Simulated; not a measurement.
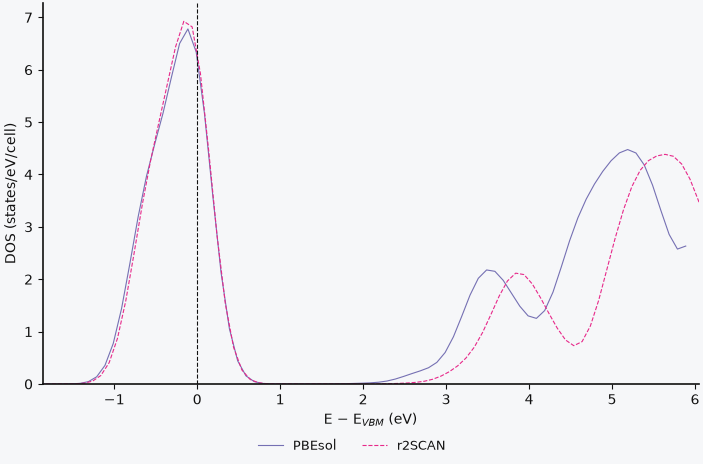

Total densities of states of antifluorite-type K₂Te, space group Fm-3m (No. 225), 3 atoms in the primitive cell (cubic a = 8.152 Å), by two methods on the same cell. The DOS curves are built from the levels of the k mesh with Gaussians 0.55 eV wide, which also blur the band edges; ripples of that width can come from the mesh. Each is counted from its own valence-band top.

> What changes from one method to the other?

PBEsol gives a gap of 2.12 eV and r2SCAN gives a gap of 2.62 eV.

Settings. PBEsol: built-in PAW, no spin polarisation, no spin-orbit coupling, 6×6×6 k mesh, 420 eV cutoff, Fermi-Dirac smearing of 0.05 eV. r2SCAN: built-in PAW, no spin polarisation, no spin-orbit coupling, 6×6×6 k mesh, 500 eV cutoff, Fermi-Dirac smearing of 0.05 eV.

Gaps are the smallest over all k points computed. Spin-orbit coupling is left out, which matters for Te. The PAW data sets were made with another functional. LDA, GGA and most meta-GGA functionals understate gaps.

Wall-clock times with 3 atoms in the input: PBEsol band structure, 6.4 s; r2SCAN band structure, 15 s. They ran on 2 threads of Intel Xeon Platinum 8375C (Ice Lake). The times give a sense of scale, and aren't a controlled comparison. The hosts were shared, and the program was a development build.
